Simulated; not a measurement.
## Run report: RbCl, phonon calculation

RbCl (Fm-3m, 2 atoms in the cell), computed with DFT, r2SCAN, PAW with the program's default frozen-core files, scalar-relativistic; harmonic phonons by finite displacements, no spin polarisation.

The structure derives from an entry of the Crystallography Open Database. It belongs to a series of runs on one base structure; here: zone-centre phonons by PAW. Figures and captions count atoms from 1; the log counts them from 0 in places.

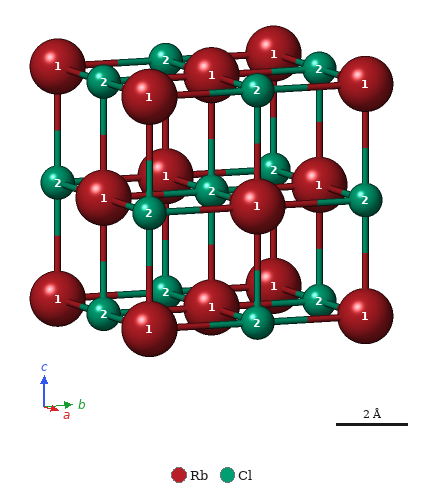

The structure (ball-and-stick view of the cell 4 times as large as that of the calculation, set on its symmetry axes, seen slightly off an axis; atoms are numbered from 1 in the order of the input). Near neighbours in the crystal (not all of them lie inside the picture): Rb has 6 Cl at 3.31 Å; Cl has 6 Rb at 3.31 Å.

Input:
```yaml
crystal:
  lattice:
    - [3.30641884671, 3.30641884671, 0.0]
    - [-3.30641884671, 3.30641884671, 0.0]
    - [0.0, 3.30641884671, 3.30641884671]
  atoms:
    - { symbol: Rb, position: [0.0, 0.0, 0.0] }
    - { symbol: Cl, position: [0.5, 0.5, 0.0] }
kpoints:
  mp_grid: { grid: [6, 6, 6] }
scf:
  occupations: { method: fixed }
hamiltonian:
  xc: r2scan
  pseudopotentials: { kind: paw }
phonons:
  supercell: [1, 1, 1]
```

Command:
```bash
dft run input.yaml --threads 1 --pin off --max-ram 3072MiB --backend cpu --events-out ev --progress --plain --runs-dir out
```

Log:
```
Engine: dft, aarch64-unknown-linux-gnu
Pseudopotentials: kind: paw
Pseudopotential: Rb, paw, valence charge 9, recommended cutoff 500 eV (meta_gga), Rb.paw
Pseudopotential: Cl, paw, valence charge 7, recommended cutoff 500 eV (meta_gga), Cl.paw
Functional definition: r2SCAN
  parameter k0 = 0.174
  parameter k1 = 0.065
  parameter a1 = 4.9479
  exchange = r2scan_x(k0 = k0, k1 = k1, a1 = a1)
  correlation = r2scan_c
Crystal: 2 atoms, lattice volume = 72.294 Å³
Basis set: ecut = 500 eV, 1837 PW (Γ), exchange–correlation on 288×288×288 points (512 copies of the dense FFT grid, shifted against one another)
Bands: 12, of which v1, the nominal top of the filled ones, is band 8 counted from 1 (7 counted from 0)
Symmetry: 48 space group operations
k-points: 16 of 216
Non-local potential: Rb, projectors of the file, l = 0: 3, l = 1: 2, l = 2: 2
Non-local potential: Cl, projectors of the file, l = 0: 2, l = 1: 2, l = 2: 2
PAW form: soft (Blöchl's): semilocal exchange-correlation on the pseudo side does not see the compensation charge
PAW frozen core: Rb, regenerated for the run's functional (the file was generated under x = pbe(κ = 0.804, μ = 0.2195149727645171), c = pbe(β = 0.06672455060314922))
PAW frozen core: Cl, regenerated for the run's functional (the file was generated under x = pbe(κ = 0.804, μ = 0.2195149727645171), c = pbe(β = 0.06672455060314922))
PAW one-centre angular grid: Rb, 302 points (default); XC on 160 Gauss nodes
PAW one-centre angular grid: Cl, 302 points (default); XC on 160 Gauss nodes
Initial density: superposition of atomic densities (neutral atoms: chi_scale 0, normalization atom), corrected by the library's trained network
Initial wavefunctions: pseudopotential atomic-orbital guess
Functional: x = r2scan, c = r2scan; τ floored in thin density (d = 2e-4 eV/Å³)
SCF iter   1: F=—  HF=-4365.943331 eV  |F-HF|=—  |Δ(HF+E_count)|=         —  Δρ=3.82e-3  dr2=5.11e-3  dr2_τ=1.73e-3  ethr=1.77e-3  ⟨swp⟩=6.6  Hψ=1129  notcnv=0  defer=30
preconditioner: auto → none  [insulator: Δε(μ)=5.609 eV  Ē_g=14.627 eV  n_scr=14 (ndim 8)  ℏωp=16.3 eV  f_vac=0.100  ε∞_Penn≈2.2]
SCF iter   2: F=—  HF=-4365.964464 eV  |F-HF|=—  |Δ(HF+E_count)|=   2.11e-2  Δρ=1.81e-3  dr2=8.55e-4  dr2_τ=1.17e-4  ethr=3.19e-5  ⟨swp⟩=3.0  Hψ=520  notcnv=0  defer=30
SCF iter   3: F=—  HF=-4365.964677 eV  |F-HF|=—  |Δ(HF+E_count)|=   2.13e-4  Δρ=6.48e-4  dr2=1.22e-4  dr2_τ=3.64e-5  ethr=5.34e-6  ⟨swp⟩=3.2  Hψ=344  notcnv=0  defer=30
SCF iter   4: F=—  HF=-4365.964702 eV  |F-HF|=—  |Δ(HF+E_count)|=   2.55e-5  Δρ=6.09e-5  dr2=1.68e-6  dr2_τ=1.25e-7  ethr=7.64e-7  ⟨swp⟩=2.0  Hψ=267  notcnv=0  defer=29
SCF iter   5: F=—  HF=-4365.964710 eV  |F-HF|=—  |Δ(HF+E_count)|=   7.76e-6  Δρ=1.01e-5  dr2=3.53e-8  dr2_τ=1.84e-8  ethr=1.05e-8  ⟨swp⟩=2.0  Hψ=296  notcnv=0  defer=10
SCF iter   6: F=—  HF=-4365.964710 eV  |F-HF|=—  |Δ(HF+E_count)|=   4.32e-8  Δρ=2.78e-6  dr2=3.67e-9  dr2_τ=2.50e-9  ethr=2.20e-10  ⟨swp⟩=2.0  Hψ=320  notcnv=0  defer=10
SCF iter   7: F=—  HF=-4365.964710 eV  |F-HF|=—  |Δ(HF+E_count)|=   4.04e-9  Δρ=6.02e-7  dr2=1.93e-10  dr2_τ=3.15e-12  ethr=2.30e-11  ⟨swp⟩=2.0  Hψ=320  notcnv=0  defer=10
SCF iter   8: F=-4365.964710 eV  HF=-4365.964710 eV  |F-HF|=9.09e-13  |Δ(HF+E_count)|=  2.82e-11  Δρ=8.78e-8  dr2=2.97e-12  dr2_τ=2.89e-13  ethr=1.00e-12  ⟨swp⟩=7.8  Hψ=1134  notcnv=0
SCF 1 converged in 8 iterations: F = -4365.964710 eV  dr2 = 2.97e-12
  greatest PAW one-centre occupation: 0.973 electrons in one spin orbital (limit 2), on the Rb atom at site 0 (counted from 0), in its partial waves of l = 0
Initial density: handed on by an earlier stage of this run
Initial wavefunctions: those handed on with the density
iter 1 solved again at ethr=1.00e-12 eV; its pass at ethr=3.10e-3 eV (dr2=4.15e-12 eV) is discarded
SCF iter   1: F=—  HF=-4365.964710 eV  |F-HF|=—  |Δ(HF+E_count)|=         —  Δρ=8.79e-8  dr2=2.99e-12  dr2_τ=2.93e-13  ethr=1.00e-12  ⟨swp⟩=2.0  Hψ=1097  notcnv=0
preconditioner: auto → none  [insulator: Δε(μ)=5.554 eV  Ē_g=14.562 eV  n_scr=14 (ndim 8)  ℏωp=16.3 eV  f_vac=0.100  ε∞_Penn≈2.3]
SCF iter   2: F=-4365.964710 eV  HF=-4365.964710 eV  |F-HF|=0.00e0  |Δ(HF+E_count)|=    0.00e0  Δρ=3.92e-8  dr2=3.55e-13  dr2_τ=1.56e-13  ethr=1.00e-12  ⟨swp⟩=4.0  Hψ=582  notcnv=0
SCF 2 converged in 2 iterations: F = -4365.964710 eV  dr2 = 3.55e-13
Symmetry: 8 space group operations
k-points: 30 of 216 (time reversal used)
iter 1 solved again at ethr=8.36e-9 eV; its pass at ethr=3.10e-3 eV (dr2=1.34e-6 eV) is discarded
SCF iter   1: F=—  HF=-4365.964705 eV  |F-HF|=—  |Δ(HF+E_count)|=         —  Δρ=2.26e-5  dr2=6.63e-7  dr2_τ=2.97e-8  ethr=8.36e-9  ⟨swp⟩=4.2  Hψ=2496  notcnv=0  defer=58
SCF iter   2: F=—  HF=-4365.964706 eV  |F-HF|=—  |Δ(HF+E_count)|=   9.05e-7  Δρ=7.96e-6  dr2=3.17e-8  dr2_τ=5.98e-9  ethr=4.14e-9  ⟨swp⟩=2.1  Hψ=534  notcnv=0  defer=59
SCF iter   3: F=—  HF=-4365.964706 eV  |F-HF|=—  |Δ(HF+E_count)|=   4.85e-8  Δρ=3.41e-6  dr2=5.18e-9  dr2_τ=3.42e-10  ethr=1.98e-10  ⟨swp⟩=2.5  Hψ=520  notcnv=0  defer=59
SCF iter   4: F=—  HF=-4365.964706 eV  |F-HF|=—  |Δ(HF+E_count)|=   1.43e-8  Δρ=3.17e-7  dr2=7.71e-11  dr2_τ=1.80e-11  ethr=3.24e-11  ⟨swp⟩=2.0  Hψ=570  notcnv=0  defer=59
SCF iter   5: F=-4365.964706 eV  HF=-4365.964706 eV  |F-HF|=3.64e-12  |Δ(HF+E_count)|=  1.52e-10  Δρ=6.01e-8  dr2=1.45e-12  dr2_τ=1.86e-13  ethr=1.00e-12  ⟨swp⟩=6.9  Hψ=1769  notcnv=0
SCF 3 converged in 5 iterations: F = -4365.964706 eV  dr2 = 1.45e-12
iter 1 solved again at ethr=6.63e-8 eV; its pass at ethr=3.10e-3 eV (dr2=1.06e-5 eV) is discarded
SCF iter   1: F=—  HF=-4365.964700 eV  |F-HF|=—  |Δ(HF+E_count)|=         —  Δρ=2.25e-5  dr2=6.61e-7  dr2_τ=2.96e-8  ethr=6.63e-8  ⟨swp⟩=3.0  Hψ=2123  notcnv=0  defer=48
SCF iter   2: F=—  HF=-4365.964706 eV  |F-HF|=—  |Δ(HF+E_count)|=   5.88e-6  Δρ=7.97e-6  dr2=3.13e-8  dr2_τ=6.00e-9  ethr=4.13e-9  ⟨swp⟩=2.2  Hψ=534  notcnv=0  defer=30
SCF iter   3: F=—  HF=-4365.964706 eV  |F-HF|=—  |Δ(HF+E_count)|=   4.93e-8  Δρ=3.42e-6  dr2=5.17e-9  dr2_τ=3.37e-10  ethr=1.96e-10  ⟨swp⟩=2.6  Hψ=533  notcnv=0  defer=30
SCF iter   4: F=—  HF=-4365.964706 eV  |F-HF|=—  |Δ(HF+E_count)|=   1.43e-8  Δρ=3.12e-7  dr2=7.91e-11  dr2_τ=1.74e-11  ethr=3.23e-11  ⟨swp⟩=2.0  Hψ=570  notcnv=0  defer=30
SCF iter   5: F=-4365.964706 eV  HF=-4365.964706 eV  |F-HF|=5.46e-12  |Δ(HF+E_count)|=  1.19e-10  Δρ=5.73e-8  dr2=1.29e-12  dr2_τ=1.58e-13  ethr=1.00e-12  ⟨swp⟩=6.9  Hψ=1768  notcnv=0
SCF 4 converged in 5 iterations: F = -4365.964706 eV  dr2 = 1.29e-12
SCF converged after 2 iterations
Free energy (F): -4365.964710 eV
Harris-Foulkes:  -4365.964710 eV  (|F-HF|=0.00e0)
Internal energy: -4365.964710 eV  (E = F + TS)
E sigma→0 (E₀):  -4365.964710 eV
Fermi energy:    0.489955 eV
--- Per-component energies (eV) ---
  E_band       = -117.974597
  E_kinetic    = 354.845282
  E_local      = -813.937373  (includes V_loc(G=0)·N_el)
  E_nonlocal   = 200.378192
  E_hartree    = 222.612354
  E_xc         = -229.800091
  E_vxc        = -287.216084  (∫ρ·V_xc dr)
  E_paw        = -3301.346967  (= ΣΔE_a)
  E_vpaw       = -32.835131  (= ΣTr[D̂ρ^β])
  E_aug_tail   = 0.000037  (compensation charges beyond the density's cutoff)
  E_vtau       = 15.565776  (kinetic-family band-sum trace: ∫τ·v_τ [+ j·A + Jᵃ·Aᵃ] dr)
  E_ewald      = -798.432810
  E_core_change = -0.283334  (= ΣΔE_core)
  E_smearing   = -0.000000  (= −TS)
  E_closure    = -0.000000  (closes the sum)
  Σ components = -4365.964710   (vs F -4365.964710, Δ=0.00e0)
--- Forces (eV/Å), atoms counted from 1 ---
  atom   1  Rb    -0.00000000     0.00000000     0.00000000
  atom   2  Cl    -0.00000000    -0.00000000     0.00000000
  max |Σ_I F_I| component: 2.28e-30 eV/Å
--- Band table (eV; the first three rows and the last of 16) ---
  k-point 0: bands = ["-24.2158", "-12.0348", "-7.7009", "-7.7009", "-7.7009", "0.4900", "0.4900", "0.4900", "6.0444", "9.0829", "9.0829", "9.0829"]
  k-point 1: bands = ["-24.2108", "-12.0462", "-7.7244", "-7.7244", "-7.6796", "0.1359", "0.4515", "0.4515", "6.7683", "8.3656", "9.8022", "9.8022"]
  k-point 2: bands = ["-24.2011", "-12.0240", "-7.8016", "-7.7718", "-7.7718", "-0.0002", "0.4009", "0.4009", "7.4850", "8.1488", "11.0175", "11.5586"]
  k-point 15: bands = ["-24.1973", "-12.0372", "-7.8309", "-7.8244", "-7.6910", "-0.0289", "0.2287", "0.2307", "8.6508", "8.7331", "10.7899", "10.9047"]
--- Phonons: 2 displaced members + reference (amplitude 0.0025 Å, Σ member SCF iterations 10) ---
  symmetry images taken by strict's conditions (phonons.symmetry_images: auto; settled by no image being taken that strict refuses)
  ASR residual: 1.539e-4 → 0.000e0 eV/Å²; symmetrization residual: 1.408e-4 eV/Å²
  largest component of a force at the reference: 2.2e-30 eV/Å
  ASR residual per site (eV/Å²): 5.02e-5 1.54e-4
  Γ frequencies (cm⁻¹): 0.00 0.00 0.00 117.74 117.74 117.74
  density of states and harmonic sums: on the 16×16×19 q-mesh, interpolated from the force constants of a 1×1×1 supercell (no non-analytic term)
  largest difference from the sums on the solved wave vectors: F 6.93e-1 eV, S 9.51e-4 and C_V 2.58e-4 eV/K
  zero-point energy: 0.029537 eV/cell   skipped modes (ω ≤ 0): 3   left out of the sums: 1.03e-4 of the cell's modes: C_V's classical limit lies that fraction below 3 k_B per atom; for a crystal, a wire or a layer, F and S can be off by more, and a phonons.interpolated_qmesh denser along its periods is the remedy for the sampling
```

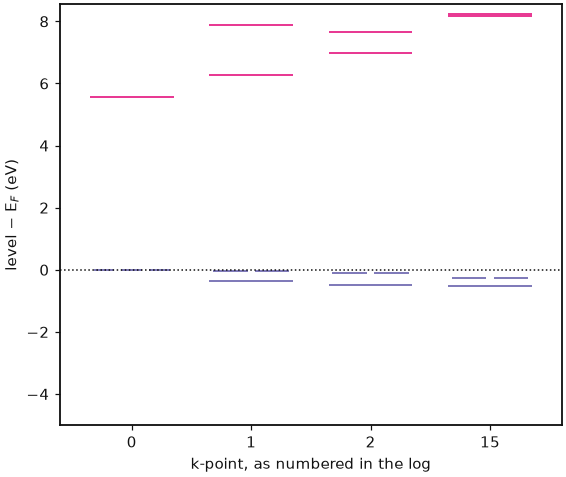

Kohn–Sham levels near the Fermi level (dotted) at the few k-points that the log prints; levels within 0.02 eV of each other stand side by side. Among these points the highest filled and lowest empty levels are 5.55 eV apart, which is the gap on the mesh.

Key numbers:

```json
{"quantity": "outcome", "value": "converged"}
{"quantity": "space group (tolerance 0.01 Å)", "value": "Fm-3m (225)"}
{"quantity": "electrons treated", "value": "16"}
{"quantity": "free energy", "value": "−4365.9647 eV"}
{"quantity": "Fermi energy", "value": "0.490 eV"}
{"quantity": "gap on the k-point mesh", "value": "5.55 eV"}
{"quantity": "largest force (length of the vector)", "value": "under 0.001 eV/Å"}
{"quantity": "hardware", "value": "1 thread of Arm Neoverse V2, 24 GiB of memory available, shared host"}
{"quantity": "wall time", "value": "34 s"}
{"quantity": "peak memory", "value": "1.7 GiB"}
```
